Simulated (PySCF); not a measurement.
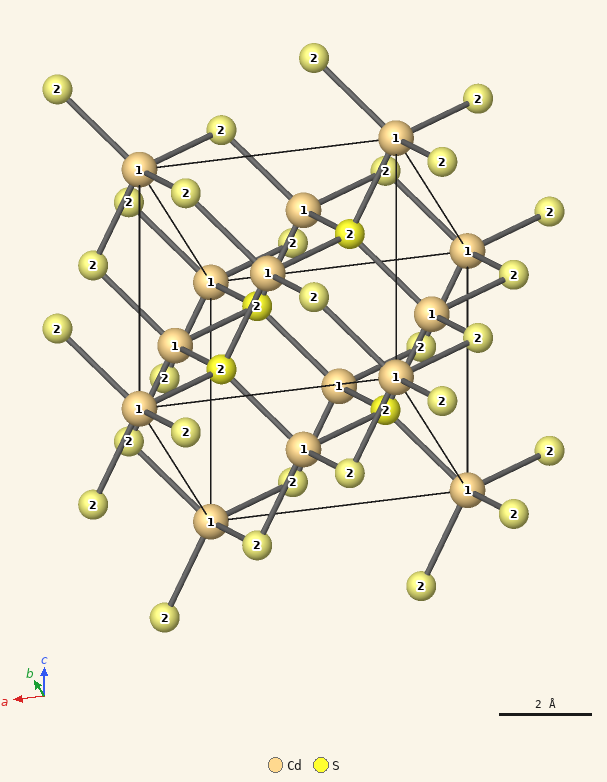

Fig. 1: The input geometry (ball-and-stick view of the cell 4 times as large as that of the calculation, set on its symmetry axes, seen at an oblique angle; neighbours outside the cell are drawn fainter; atoms are numbered from 1 in the order of the input). Near neighbours in the crystal (not all of them lie inside the picture): Cd has 4 S at 2.53 Å; S has 4 Cd at 2.53 Å.

**CdS: charges calculation**

System: CdS (2 atoms in the cell).
Method: Kohn-Sham DFT of a periodic cell in Gaussian orbitals, PBEsol, DZVP-MOLOPT-HYB/GTH-HYB (UZH), no spin polarisation (PySCF 2.14.0).

The structure derives from an entry of the Crystallography Open Database.

## The input
```python
import json
import numpy as np
from pyscf.pbc import gto, scf, dft, df

cell = gto.Cell()
cell.basis = {'Cd': 'DZVP-MOLOPT-HYB-GTH-q12', 'S': 'DZVP-MOLOPT-HYB-GTH-q6'}
cell.pseudo = {'Cd': 'GTH-HYB-q12', 'S': 'GTH-HYB-q6'}
cell.fromfile('CdS.cif')
cell.ke_cutoff = 75  # hartree
cell.exp_to_discard = 0.02
cell.precision = 1e-08
cell.max_memory = 5040  # MB
cell.verbose = 4
cell.build()

res = {}
kpts = cell.make_kpts([2, 2, 2])
mf = dft.KRKS(cell, kpts, xc='pbesol')
mf = mf.density_fit()
mf.with_df._cderi = 'cderi.h5'  # three-centre integrals saved by an earlier run on this cell, basis and mesh
mf.grids = dft.gen_grid.UniformGrids(cell)
mf.conv_tol = 1e-07
mf.max_cycle = 60

mf.kernel()
res.update(converged=bool(mf.converged), e_tot=mf.e_tot, nelec=cell.nelectron, nao=cell.nao, mesh=list(map(int, cell.mesh)), a=cell.lattice_vectors().tolist(), coords=cell.atom_coords().tolist(),
           mo_energy=[np.real(x).tolist() for x in mf.mo_energy], mo_occ=[np.real(x).tolist() for x in mf.mo_occ])
res.update(kpts=cell.get_scaled_kpts(kpts).tolist())
res['parts'] = {k: float(np.real(v)) for k, v in mf.scf_summary.items() if np.isscalar(v)}
json.dump(res, open('results.json', 'w'))
if not mf.converged:
    raise SystemExit('SCF not converged')

print('levels (eV)')
for i, kp in enumerate(res['kpts'][:40]):
    print('k %7.4f %7.4f %7.4f  ' % tuple(kp), ' '.join('%.3f' % (x * 27.211386) for x in res['mo_energy'][i][:14]))

# Mulliken populations
dm, s = np.asarray(mf.make_rdm1()), np.asarray(mf.get_ovlp())
sites = cell.aoslice_by_atom()[:, 2:]
tot = np.einsum('kij,kji->i', dm, s).real / len(kpts)
res['mulliken'] = [cell.atom_charge(i) - tot[a0:a1].sum() for i, (a0, a1) in enumerate(sites)]
print('Mulliken charges', np.round(res['mulliken'], 5))
res['meta_lowdin'] = mf.mulliken_meta()[1].tolist()
res['done'] = True
json.dump(res, open('results.json', 'w'))
```

## File CdS.cif
```
data_CdS
_cell_length_a 4.12455385
_cell_length_b 4.12455385
_cell_length_c 4.12455385
_cell_angle_alpha 60.00000000
_cell_angle_beta 60.00000000
_cell_angle_gamma 60.00000000
_space_group_name_H-M_alt 'P1'
_space_group_name_Hall 'P 1'
_space_group_IT_number 1
loop_
_space_group_symop_operation_xyz
'x,y,z'
loop_
_atom_site_label
_atom_site_type_symbol
_atom_site_symmetry_multiplicity
_atom_site_Wyckoff_symbol
_atom_site_fract_x
_atom_site_fract_y
_atom_site_fract_z
_atom_site_occupancy
Cd1 Cd 1 a 0.0000000000 0.0000000000 0.0000000000 1
S1 S 1 a 0.7500000000 0.7500000000 0.7500000000 1
```

Hardware: 4 threads of Intel Xeon @ 2.70GHz, 189 GiB of memory available, shared host.

Run as:
```bash
OMP_NUM_THREADS=4 python -u run.py > log
```

## What the program printed
```
Discarded 0 diffused primitive functions, 0 contracted functions

******** <class 'pyscf.pbc.dft.krks.KRKS'> ********
method = KRKS
initial guess = minao
damping factor = 0
level_shift factor = 0
DIIS = <class 'pyscf.scf.diis.CDIIS'>
diis_start_cycle = 1
diis_space = 8
diis_damp = 0
SCF conv_tol = 1e-07
SCF conv_tol_grad = None
SCF max_cycles = 60
direct_scf = True
direct_scf_tol = 1e-13

******** PBC SCF flags ********
N kpts = 8
Exchange divergence treatment (exxdiv) = ewald
    madelung (= occupied orbital energy shift) = 0.20797227220763645
    Total energy shift due to Ewald probe charge = -1/2 * Nelec*madelung = -1.87175044987
DF object = <pyscf.pbc.df.df.GDF object>
XC functionals = pbesol
small_rho_cutoff = 0
Uniform grid, mesh = [33 33 33]
Set gradient conv threshold to 0.000316228

******** <class 'pyscf.pbc.df.rsdf_builder._RSNucBuilder'> ********
mesh = [13 13 13] (2197 PWs)
ke_cutoff = 11.697163261497906
omega = 0.4221611102343725
exclude_d_aux = False
exclude_dd_block = True
j2c_eig_always = False
has_long_range = True
nelec by numeric integration = 18.001448337812064
init E= -57.2079035387861
  HOMO = 0.185735113957  LUMO = 0.239391611155  gap/eV = 1.46007
nelec by numeric integration = 17.99999999999991
cycle= 1 E= -57.1829360605922  delta_E= 0.025  |g|= 0.441  |ddm|= 6.25
  HOMO = 0.236749141126  LUMO = 0.256613848708  gap/eV = 0.54055
nelec by numeric integration = 17.999999999999915
cycle= 2 E= -57.1846118841522  delta_E= -0.00168  |g|= 0.391  |ddm|= 1.44
  HOMO = 0.210956972432  LUMO = 0.246836993707  gap/eV = 0.97635
nelec by numeric integration = 17.999999999999915
cycle= 3 E= -57.1916958691394  delta_E= -0.00708  |g|= 0.0652  |ddm|= 0.738
  HOMO = 0.212196201226  LUMO = 0.246903205356  gap/eV = 0.94443
nelec by numeric integration = 17.99999999999991
cycle= 4 E= -57.1918469032929  delta_E= -0.000151  |g|= 0.00379  |ddm|= 0.0893
  HOMO = 0.212175303738  LUMO = 0.246890820952  gap/eV = 0.94466
nelec by numeric integration = 17.999999999999915
cycle= 5 E= -57.1918474138191  delta_E= -5.11e-07  |g|= 7.86e-05  |ddm|= 0.00466
  HOMO = 0.212165888379  LUMO = 0.246882173352  gap/eV = 0.94468
nelec by numeric integration = 17.999999999999915
cycle= 6 E= -57.1918474141287  delta_E= -3.1e-10  |g|= 8.43e-06  |ddm|= 0.000166
  HOMO = 0.212164950874  LUMO = 0.246881806731  gap/eV = 0.94469
```

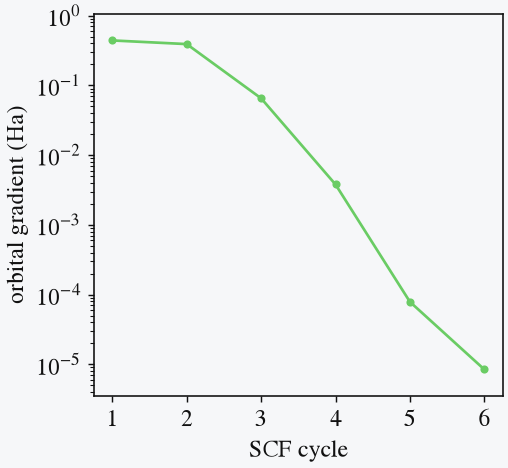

Fig. 2: Convergence of the self-consistent field: orbital gradient against the SCF cycle. The residual falls at every step.

```
nelec by numeric integration = 17.999999999999908
Extra cycle  E= -57.1918474141277  delta_E= 1.02e-12  |g|= 9.9e-06  |ddm|= 2.93e-05
converged SCF energy = -57.1918474141277
levels (eV)
k  0.0000  0.0000  0.0000   -6.487 -2.967 -2.967 -2.967 -2.595 -2.595 5.773 5.773 5.773 6.718 12.398 12.398 12.398 18.468
k  0.0000  0.0000  0.5000   -6.108 -2.870 -2.870 -2.562 -2.562 -2.137 1.288 5.032 5.032 8.670 12.910 12.910 13.217 19.646
k  0.0000  0.5000  0.0000   -6.108 -2.870 -2.870 -2.562 -2.562 -2.137 1.288 5.032 5.032 8.670 12.910 12.910 13.217 19.646
k  0.0000  0.5000  0.5000   -5.997 -2.782 -2.689 -2.689 -2.519 -2.029 1.683 3.897 3.897 9.047 10.323 16.009 16.937 16.937
k  0.5000  0.0000  0.0000   -6.108 -2.870 -2.870 -2.562 -2.562 -2.137 1.288 5.032 5.032 8.670 12.910 12.910 13.217 19.646
k  0.5000  0.0000  0.5000   -5.997 -2.782 -2.689 -2.689 -2.519 -2.029 1.683 3.897 3.897 9.047 10.323 16.009 16.937 16.937
k  0.5000  0.5000  0.0000   -5.997 -2.782 -2.689 -2.689 -2.519 -2.029 1.683 3.897 3.897 9.047 10.323 16.009 16.937 16.937
k  0.5000  0.5000  0.5000   -6.108 -2.870 -2.870 -2.562 -2.562 -2.137 1.288 5.032 5.032 8.670 12.910 12.910 13.217 19.646
Mulliken charges [ 0.60228 -0.60228]
 ** Mulliken pop on meta-lowdin orthogonal AOs **
 ** Mulliken pop  **
pop of  0 Cd 5s           0.71572
pop of  0 Cd 6s           0.00086
pop of  0 Cd 5px          0.00634
pop of  0 Cd 5py          0.00634
pop of  0 Cd 5pz          0.00634
pop of  0 Cd 6px          0.03146
pop of  0 Cd 6py          0.03146
pop of  0 Cd 6pz          0.03146
pop of  0 Cd 4dxy         1.99655
pop of  0 Cd 4dyz         1.99649
pop of  0 Cd 4dz^2        1.99662
pop of  0 Cd 4dxz         1.99649
pop of  0 Cd 4dx2-y2      1.99655
pop of  0 Cd 5dxy         0.00227
pop of  0 Cd 5dyz         0.00222
pop of  0 Cd 5dz^2        0.00231
pop of  0 Cd 5dxz         0.00222
pop of  0 Cd 5dx2-y2      0.00227
pop of  0 Cd 4f-3         0.00055
pop of  0 Cd 4f-2         0.00070
pop of  0 Cd 4f-1         0.00188
pop of  0 Cd 4f+0         0.00059
pop of  0 Cd 4f+1         0.00188
pop of  0 Cd 4f+2         0.00070
pop of  0 Cd 4f+3         0.00218
pop of  1 S 3s            1.87634
pop of  1 S 4s            0.00298
pop of  1 S 3px           1.74143
pop of  1 S 3py           1.74143
pop of  1 S 3pz           1.74143
pop of  1 S 4px           0.01771
pop of  1 S 4py           0.01771
pop of  1 S 4pz           0.01771
pop of  1 S 3dxy          0.00223
pop of  1 S 3dyz          0.00188
pop of  1 S 3dz^2         0.00258
pop of  1 S 3dxz          0.00188
pop of  1 S 3dx2-y2       0.00223
 ** Mulliken atomic charges  **
charge of    0Cd =      1.16755
charge of    1S =     -1.16755
```

## Summary

```tsv
quantity	value
outcome	converged
space group (tolerance 0.01 Å)	F-43m (216)
electrons treated	18
free energy	−1556.2695 eV
total energy	−1556.2695 eV
Fermi energy	5.773 eV
gap on the k-point mesh	0.94 eV
wall time	25 s (CPU time 87 s)
peak memory	0.9 GiB
```

## Notes

Points of doubt noted for this run: coarse mesh. The k-point mesh is coarse for a cell of this size, so the results may not be converged.
